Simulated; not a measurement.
## Geometry relaxation, with input and output: Zr8SeO15 (charge +1) (part 3 of 3)

Continued. System: Zr8SeO15 (defect cell, 24 atoms in the cell, total charge +1). Method: DFT PBE, scalar-relativistic, plane waves, PAW, spin-polarised; cutoff 420 eV, 2×2×2 k-mesh, Gaussian smearing of 0.01 eV, collinear spins. The structure derives from a Materials Project entry. It belongs to a series of runs on one base structure; here: Se on a O site (a), charge +1, atoms relaxed at the host's cell.

Geometry of the input (Å; fractional positions):
```
0.0000  -5.0981  5.1280
0.0000  -5.0981  -5.1280
5.3238  5.0981  0.0000
Zr 0.5262  0.6997  0.0540
Zr 0.0060  0.2095  0.0267
Zr 0.0405  0.3127  0.5616
Zr 0.4687  0.6725  0.4596
Zr 0.9548  0.7132  0.9725
Zr 0.4329  0.2132  0.9504
Zr 0.4961  0.2167  0.5174
Zr 1.0012  0.7508  0.5315
Se 0.7123  0.0405  0.1161
O  0.1653  0.5407  0.1099
O  0.5209  0.9055  0.3610
O  0.0660  0.4500  0.3791
O  0.1853  0.6837  0.8338
O  0.7037  0.2449  0.8586
O  0.8118  0.3873  0.6298
O  0.3239  0.8853  0.6274
O  0.1522  0.0562  0.2565
O  0.6344  0.5500  0.2539
O  0.5764  0.5999  0.7348
O  0.0806  0.1161  0.7390
O  0.8502  0.8471  0.7400
O  0.3709  0.3578  0.7592
O  0.3799  0.2992  0.2372
O  0.8796  0.7440  0.2171
```

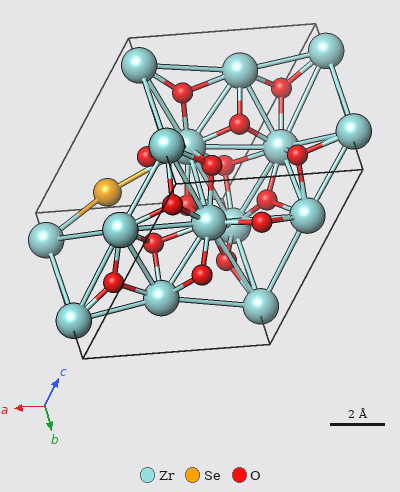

*The geometry at step 5 of the log (ball-and-stick view of the cell of the calculation, seen at an oblique angle).*

### Output, continued
```
  k-point 2 ↑: bands = ["-36.1199", "-36.0094", "-35.9485", "-35.9173", "-35.8973", "-35.8734", "-35.8498", "-35.8319", "-34.5964", "-34.5369", "-34.5283", "-34.3499", "-34.3471", "-14.9392", "-14.5934", "-14.5164", "-14.4872", "-14.4605", "-14.3868", "-14.3430", "-14.2794", "-14.2195", "-14.1822", "-14.1517", "-14.1378", "-14.1106", "-14.0599", "-14.0381", "-13.9995", "-13.9697", "-13.9587", "-13.9120", "-13.8951", "-13.8705", "-13.8547", "-13.8266", "-13.8116", "-6.1404", "-5.5239", "-5.1983", "-5.0618", "-4.8785", "-4.8336", "-4.7275", "-4.6480", "-4.4018", "-4.3338", "-4.3013", "-4.2673", "-4.1434", "-4.0762", "-4.0199", "-0.2951", "6.3258", "6.5353", "6.6136", "6.9069", "7.1014", "7.1989", "7.3317", "7.3610", "7.4343", "7.5653", "7.6786", "7.8328", "7.9379", "8.0507", "8.2214", "8.2803", "8.3879", "8.4442", "8.5534", "8.6930", "8.7429", "8.8756", "9.0529", "9.1343", "9.2742", "9.3198", "9.4169", "9.5077", "9.6069", "9.6811", "9.8297", "9.9449", "10.0593", "10.1494", "10.1798", "10.2454", "10.3615", "10.4635", "10.6269", "10.6869", "10.7639", "10.8311", "11.0425", "11.1261", "11.2552", "11.4326", "11.5973", "11.8807", "15.0735", "15.4487", "15.6072", "15.8333", "15.9906", "16.1030", "16.1646", "16.4089", "16.4508", "16.6112", "16.8114", "16.8952", "16.9328", "17.0661", "17.1413", "17.2728", "17.3523", "17.4368", "17.6048", "17.7276", "17.8870", "17.9940", "18.2478", "18.3991", "18.4776"]
  k-point 3 ↓: bands = ["-36.1182", "-36.0049", "-35.9496", "-35.9188", "-35.8922", "-35.8800", "-35.8508", "-35.8327", "-34.4725", "-34.4410", "-34.4328", "-34.3345", "-34.3317", "-14.9237", "-14.5548", "-14.5188", "-14.4555", "-14.4395", "-14.4173", "-14.3772", "-14.2866", "-14.2484", "-14.2077", "-14.1695", "-14.1471", "-14.0664", "-14.0495", "-14.0404", "-14.0016", "-13.9653", "-13.9247", "-13.9158", "-13.8995", "-13.8803", "-13.8499", "-13.8347", "-13.8162", "-6.0700", "-5.4504", "-5.0561", "-4.9916", "-4.9286", "-4.7865", "-4.6699", "-4.5874", "-4.5289", "-4.3948", "-4.3012", "-4.2490", "-4.1630", "-3.9616", "-3.8038", "0.1975", "6.4095", "6.5517", "6.6384", "6.9635", "7.1263", "7.2291", "7.3196", "7.3874", "7.4842", "7.6423", "7.7027", "7.7943", "7.9399", "8.1388", "8.1925", "8.3018", "8.4171", "8.4911", "8.6117", "8.7416", "8.8885", "8.9487", "9.0367", "9.1251", "9.3293", "9.4483", "9.4873", "9.5502", "9.7627", "9.8259", "9.8715", "9.9477", "10.0075", "10.0990", "10.1692", "10.3271", "10.4975", "10.5707", "10.6780", "10.7903", "10.8841", "10.9578", "11.0556", "11.1408", "11.3224", "11.5873", "11.6395", "12.3792", "15.2111", "15.5396", "15.6464", "15.8171", "16.0442", "16.1042", "16.2463", "16.3809", "16.4493", "16.5652", "16.7755", "16.8537", "16.9666", "17.0403", "17.2209", "17.2639", "17.3636", "17.4515", "17.5756", "17.6498", "17.9572", "18.0760", "18.2746", "18.4352", "18.5091"]
--- Relaxed structure (7 steps of the walk, 6 accepted, 0 SCFs on fresh bases) ---
  F+E_penalty+E_count = -47501.40675136 eV   max|allowed force component| = 1.014e-2 eV/Å
  atoms:
    - { symbol: Zr, position: [0.5286762418780239, 0.6909270259777062, 0.050856188577122576] }
    - { symbol: Zr, position: [0.009055301814547653, 0.212777081534282, 0.02285675180838623] }
    - { symbol: Zr, position: [0.04885365679809053, 0.31988899827313944, 0.5628948333123404] }
    - { symbol: Zr, position: [0.47326050379392737, 0.6733983209686399, 0.4638653014270588] }
    - { symbol: Zr, position: [0.9617749449129314, 0.7092662384779509, 0.9723116389907681] }
    - { symbol: Zr, position: [0.42865712296467606, 0.20998621718770982, 0.9417778736122493] }
    - { symbol: Zr, position: [0.4991519121493052, 0.2168997982459064, 0.5184769253340036] }
    - { symbol: Zr, position: [1.0003063280218742, 0.75193140297728, 0.5298738573441846] }
    - { symbol: Se, position: [0.698307955018818, 0.051419079944281854, 0.13771977106075725] }
    - { symbol: O, position: [0.16838183554319086, 0.5357705717299324, 0.10709559860909665] }
    - { symbol: O, position: [0.5161330084931524, 0.903949809790572, 0.3591910836934598] }
    - { symbol: O, position: [0.06187887103235448, 0.4504469452960149, 0.37284159470367706] }
    - { symbol: O, position: [0.1841796900715108, 0.6789890821475938, 0.8304773600807001] }
    - { symbol: O, position: [0.6996747710559812, 0.23393046866630196, 0.8580443180196068] }
    - { symbol: O, position: [0.8079747338893047, 0.37849105454105036, 0.6227206950690772] }
    - { symbol: O, position: [0.3261697502933591, 0.883707850328791, 0.6291356167998973] }
    - { symbol: O, position: [0.13172835050684653, 0.062071394557410654, 0.2508063314002644] }
    - { symbol: O, position: [0.6349194109758302, 0.5480307170327811, 0.25414617772053893] }
    - { symbol: O, position: [0.5900537429222888, 0.6197735561808545, 0.7555599649063265] }
    - { symbol: O, position: [0.08069573600964985, 0.11649504110560815, 0.7350997509724465] }
    - { symbol: O, position: [0.8513542737792517, 0.8492195416641082, 0.742573681682334] }
    - { symbol: O, position: [0.3739967413139456, 0.35538329355133175, 0.7518723143032758] }
    - { symbol: O, position: [0.3844830480722639, 0.29613929945883327, 0.2405989722429014] }
    - { symbol: O, position: [0.8800631439888764, 0.74771742106192, 0.2162964696295272] }
--- Löwdin populations: 24 sites ---
  site symbol       q [e]    m [muB]
     0     Zr     10.6942    -0.0133
     1     Zr     10.5474    -0.0009
     2     Zr     10.6924    -0.0018
     3     Zr     10.4854     0.0012
     4     Zr     10.5198    -0.0033
     5     Zr     10.7255    -0.0006
     6     Zr     10.5195     0.0048
     7     Zr     10.5297     0.0005
     8     Se     15.8960     0.5880
     9      O      6.6756     0.0097
    10      O      6.6216     0.0319
    11      O      6.6230     0.0037
    12      O      6.6765     0.0052
    13      O      6.6499     0.0432
    14      O      6.6056     0.0697
    15      O      6.6441     0.0105
    16      O      6.6869     0.0715
    17      O      6.6253     0.0033
    18      O      6.6577     0.1033
    19      O      6.6520     0.0028
    20      O      6.6723     0.0094
    21      O      6.5393     0.0035
    22      O      6.6621     0.0385
    23      O      6.6024     0.0163
  spilling = 0.003959 (of n_electrons = 201.000000)
```

### File populations.tsv
```
# site	symbol	l	j	q_up	q_dn
# orbitals = lowdin
# n_electrons = 201.000000
# spilling = 0.003959
0	Zr	0_4S	-	0.972715	0.972604
0	Zr	0_5S	-	0.212006	0.213685
0	Zr	1_4P	-	2.989154	2.989049
0	Zr	2_4D	-	1.166600	1.178403
1	Zr	0_4S	-	0.976917	0.976884
1	Zr	0_5S	-	0.207713	0.207419
1	Zr	1_4P	-	2.990355	2.990101
1	Zr	2_4D	-	1.098281	1.099737
2	Zr	0_4S	-	0.972692	0.972514
2	Zr	0_5S	-	0.209532	0.209685
2	Zr	1_4P	-	2.987798	2.987171
2	Zr	2_4D	-	1.175264	1.177727
3	Zr	0_4S	-	0.977324	0.977246
3	Zr	0_5S	-	0.205238	0.205305
3	Zr	1_4P	-	2.990632	2.990355
3	Zr	2_4D	-	1.070119	1.069167
4	Zr	0_4S	-	0.976933	0.976841
4	Zr	0_5S	-	0.207466	0.207483
4	Zr	1_4P	-	2.990567	2.989998
4	Zr	2_4D	-	1.083267	1.087255
5	Zr	0_4S	-	0.972153	0.971951
5	Zr	0_5S	-	0.214456	0.214597
5	Zr	1_4P	-	2.988956	2.987984
5	Zr	2_4D	-	1.186866	1.188491
6	Zr	0_4S	-	0.976650	0.976551
6	Zr	0_5S	-	0.204906	0.204968
6	Zr	1_4P	-	2.988758	2.987813
6	Zr	2_4D	-	1.091846	1.087988
7	Zr	0_4S	-	0.975194	0.975163
7	Zr	0_5S	-	0.204949	0.205101
7	Zr	1_4P	-	2.988997	2.988781
7	Zr	2_4D	-	1.095959	1.095526
8	Se	0_4S	-	0.851038	0.840906
8	Se	1_4P	-	2.391197	1.813241
8	Se	2_3D	-	4.999774	4.999815
9	O	0_2S	-	0.869445	0.869328
9	O	1_2P	-	2.473237	2.463621
10	O	0_2S	-	0.858202	0.856479
10	O	1_2P	-	2.468545	2.438383
11	O	0_2S	-	0.855580	0.855547
11	O	1_2P	-	2.457775	2.454066
12	O	0_2S	-	0.863593	0.863439
12	O	1_2P	-	2.477244	2.472219
13	O	0_2S	-	0.868558	0.867305
13	O	1_2P	-	2.477968	2.436069
14	O	0_2S	-	0.857503	0.854856
14	O	1_2P	-	2.480132	2.413118
15	O	0_2S	-	0.861295	0.860982
15	O	1_2P	-	2.466002	2.455779
16	O	0_2S	-	0.873602	0.870583
16	O	1_2P	-	2.505638	2.437116
17	O	0_2S	-	0.854394	0.854344
17	O	1_2P	-	2.459890	2.456672
18	O	0_2S	-	0.870886	0.867014
18	O	1_2P	-	2.509627	2.410175
19	O	0_2S	-	0.857923	0.857895
19	O	1_2P	-	2.469479	2.466728
20	O	0_2S	-	0.860325	0.859863
20	O	1_2P	-	2.480552	2.471603
21	O	0_2S	-	0.829737	0.829762
21	O	1_2P	-	2.441704	2.438146
22	O	0_2S	-	0.861960	0.860408
22	O	1_2P	-	2.488347	2.451369
23	O	0_2S	-	0.853376	0.852917
23	O	1_2P	-	2.455991	2.440145
```

### Trajectory as extended XYZ (Å, eV, eV/Å), 4 of the 7 frames kept, from step=1 to step=7
```
24
Lattice="0.0000 -5.0981 5.1280 0.0000 -5.0981 -5.1280 5.3238 5.0981 0.0000" Properties=species:S:1:pos:R:3:forces:R:3 step=1 energy=-47501.11282
Zr    0.2875   -5.9746   -0.8898   -0.5991   0.7513   0.4222
Zr    0.1420   -0.9628   -1.0432   -0.1472  -0.7230  -0.1295
Zr    2.9897    1.0622   -1.3959    0.9691  -0.5138   0.3296
Zr    2.4469   -3.4749   -1.0452   -0.2255   0.0810  -0.0951
Zr    5.1775   -3.5457    1.2385   -0.2424  -0.0287   0.9418
Zr    5.0600    1.5517    1.1264   -0.4670  -0.1321  -0.2921
Zr    2.7543   -0.9961    1.4326    0.6280  -0.2438  -0.1376
Zr    2.8294   -6.2222    1.2837    0.2403   0.0414   0.1068
Se    0.6180   -3.2460    3.4454   -0.1140   0.1253  -0.1759
O     0.5853   -3.0388   -1.9251   -0.0015   0.0536   0.0332
O     1.9220   -5.4313   -1.9720    0.1362  -0.1465   0.0613
O     2.0181   -0.6981   -1.9687   -0.1080   0.2102   0.0941
O     4.4387   -0.1799   -2.5558   -0.0441   0.0787   0.0211
O     4.5709   -0.4589    2.3524    0.0439   0.1705   0.1321
O     3.3529   -2.9024    2.1765   -0.6106   0.1177   0.1765
O     3.3404   -2.9659   -2.8787    0.1576  -0.0741   0.0340
O     1.3653    0.2453    0.4922   -0.4144   0.4547  -0.5550
O     1.3520   -4.7431    0.4328    0.0452   0.0377   0.0253
O     3.9121   -2.2506   -0.1204    0.7951  -0.3901  -0.4468
O     3.9342    2.7645   -0.1823    0.0109  -0.0145  -0.0029
O     3.9397   -4.8801    0.0157    0.2864   0.2419  -0.2767
O     4.0416    0.1549    0.0672   -0.1158   0.0779  -0.1254
O     1.2629   -2.2529    0.4142    0.0568   0.0548   0.2790
O     1.1558   -7.1706    0.6950   -0.2801  -0.2301  -0.4201
24
Lattice="0.0000 -5.0981 5.1280 0.0000 -5.0981 -5.1280 5.3238 5.0981 0.0000" Properties=species:S:1:pos:R:3:forces:R:3 step=3 energy=-47501.35666
Zr    0.2872   -5.9344   -0.8735   -0.0468  -0.1631   0.2326
Zr    0.1246   -1.0036   -1.0456   -0.0290   0.0717   0.0255
Zr    3.0022    1.0345   -1.3848   -0.1148  -0.2382   0.0888
Zr    2.4567   -3.4769   -1.0373    0.2100  -0.0734   0.0318
Zr    5.1644   -3.5486    1.2941    0.0906  -0.0026  -0.0757
Zr    5.0376    1.5533    1.1215   -0.1304   0.0061   0.0982
Zr    2.7686   -0.9947    1.4126    0.0246  -0.1474   0.2183
Zr    2.8231   -6.2254    1.2811   -0.1369   0.0022  -0.0310
Se    0.6723   -3.1647    3.3806    0.0367   0.0013  -0.0876
O     0.5697   -3.0623   -1.8827   -0.1126   0.0303  -0.0493
O     1.9467   -5.4439   -1.9673    0.0623   0.1156  -0.1227
O     1.9952   -0.6970   -1.9702    0.0039  -0.0355  -0.0225
O     4.4278   -0.1769   -2.5451   -0.0583   0.1106  -0.0332
O     4.5663   -0.4416    2.3647    0.0720   0.0523   0.0504
O     3.2886   -2.9046    2.1836   -0.0079   0.2438  -0.1934
O     3.3408   -2.9660   -2.8711    0.0237  -0.0306   0.0066
O     1.3448    0.2744    0.4344   -0.0915   0.1286  -0.2216
O     1.3600   -4.7292    0.4512    0.0344  -0.0647  -0.0427
O     3.9998   -2.2956   -0.1626    0.0548   0.0016   0.0051
O     3.9125    2.7527   -0.1861    0.0615   0.0248   0.0255
O     3.9625   -4.8736    0.0087    0.0038  -0.0435  -0.0274
O     4.0337    0.1461    0.0755   -0.0972  -0.1512   0.0669
O     1.2676   -2.2494    0.4429    0.0899   0.1161   0.0159
O     1.1448   -7.1891    0.6708    0.0573   0.0449   0.0414
24
Lattice="0.0000 -5.0981 5.1280 0.0000 -5.0981 -5.1280 5.3238 5.0981 0.0000" Properties=species:S:1:pos:R:3:forces:R:3 step=5 energy=-47501.40310
Zr    0.2729   -5.9555   -0.8365   -0.0178  -0.1537   0.0092
Zr    0.1225   -1.0153   -1.0449    0.0138   0.0317   0.0255
Zr    2.9988    0.9957   -1.3847    0.0006  -0.0608  -0.0471
Zr    2.4669   -3.4792   -1.0273    0.0391   0.0065   0.0582
Zr    5.1770   -3.5599    1.2933   -0.0413   0.0067  -0.0273
Zr    5.0123    1.5472    1.1254   -0.0287  -0.0529  -0.1590
Zr    2.7594   -1.0040    1.4463    0.0132  -0.0732  -0.0211
Zr    2.8209   -6.2290    1.2746   -0.0408   0.0159   0.0091
Se    0.7331   -3.1305    3.3090   -0.0069   0.1734   0.2251
O     0.5706   -3.0436   -1.8869   -0.0135   0.0054   0.0091
O     1.9153   -5.4115   -1.9844    0.0215   0.0308  -0.0255
O     1.9869   -0.7108   -1.9898    0.0116  -0.0065  -0.0059
O     4.4250   -0.1684   -2.5360   -0.0361   0.0278  -0.0150
O     4.5650   -0.3936    2.3885    0.0152   0.0189  -0.0054
O     3.3100   -2.8784    2.2014    0.0206   0.0346  -0.0218
O     3.3465   -2.9611   -2.8584    0.0146  -0.0079  -0.0144
O     1.3396    0.2904    0.3617   -0.0216   0.0220  -0.0104
O     1.3527   -4.7350    0.4465   -0.0024   0.0159   0.0006
O     4.0179   -2.3123   -0.1540    0.0242  -0.0148   0.0153
O     3.9128    2.7430   -0.1817   -0.0015   0.0169  -0.0168
O     3.9548   -4.8825    0.0119    0.0132  -0.0098  -0.0048
O     4.0076    0.1179    0.0958   -0.0116  -0.0306   0.0149
O     1.2758   -2.2423    0.4543    0.0105  -0.0058  -0.0038
O     1.1531   -7.1977    0.6716    0.0239   0.0094   0.0111
24
Lattice="0.0000 -5.0981 5.1280 0.0000 -5.0981 -5.1280 5.3238 5.0981 0.0000" Properties=species:S:1:pos:R:3:forces:R:3 step=7 energy=-47501.40675
Zr    0.2707   -5.9584   -0.8320    0.0034  -0.0058  -0.0046
Zr    0.1217   -1.0144   -1.0447    0.0051   0.0041  -0.0018
Zr    2.9967    0.9898   -1.3899    0.0009  -0.0036  -0.0040
Zr    2.4695   -3.4809   -1.0263    0.0021   0.0014   0.0062
Zr    5.1764   -3.5622    1.2949   -0.0048   0.0030  -0.0025
Zr    5.0138    1.5454    1.1213    0.0034  -0.0059   0.0058
Zr    2.7603   -1.0073    1.4474   -0.0015  -0.0101  -0.0028
Zr    2.8209   -6.2317    1.2737   -0.0050  -0.0010   0.0044
Se    0.7332   -3.1201    3.3172   -0.0096   0.0058  -0.0044
O     0.5702   -3.0439   -1.8840    0.0013   0.0009   0.0010
O     1.9123   -5.4085   -1.9887    0.0038   0.0068   0.0004
O     1.9849   -0.7111   -1.9926    0.0008  -0.0044  -0.0016
O     4.4213   -0.1667   -2.5374   -0.0034  -0.0004   0.0001
O     4.5681   -0.3852    2.3883    0.0034  -0.0003   0.0014
O     3.3152   -2.8740    2.2024    0.0011   0.0018   0.0034
O     3.3494   -2.9607   -2.8590    0.0026   0.0011  -0.0042
O     1.3352    0.2906    0.3572   -0.0015   0.0003  -0.0013
O     1.3530   -4.7351    0.4456   -0.0018   0.0039   0.0001
O     4.0224   -2.3159   -0.1524   -0.0021  -0.0003   0.0020
O     3.9135    2.7423   -0.1836   -0.0010   0.0023   0.0026
O     3.9533   -4.8840    0.0109    0.0006  -0.0025   0.0007
O     4.0028    0.1147    0.0954    0.0019   0.0054   0.0022
O     1.2809   -2.2433    0.4530   -0.0054  -0.0008  -0.0004
O     1.1515   -7.1959    0.6787    0.0057  -0.0017  -0.0026
```

### Summary

- outcome: converged
- electrons treated: 201
- free energy: −47501.4068 eV
- Fermi energy: 12.130 eV
- gap on the k-point mesh: 0.50 eV
- net moment of the cell: 1.00 μB
- integrated absolute moment: 1.09 μB
- final volume: 278.36 Å³
- largest force (length of the vector) at the end: 0.012 eV/Å
- hardware: 4 threads of Arm Neoverse V1, 24 GiB of memory available, shared host
- wall time: 2.2 min (CPU time 8.7 min)
- peak memory: 1 GiB

### Notes

The cell is charged and computed with a neutralising background, so its energy and pressure depend on the cell and aren't those of a real crystal.
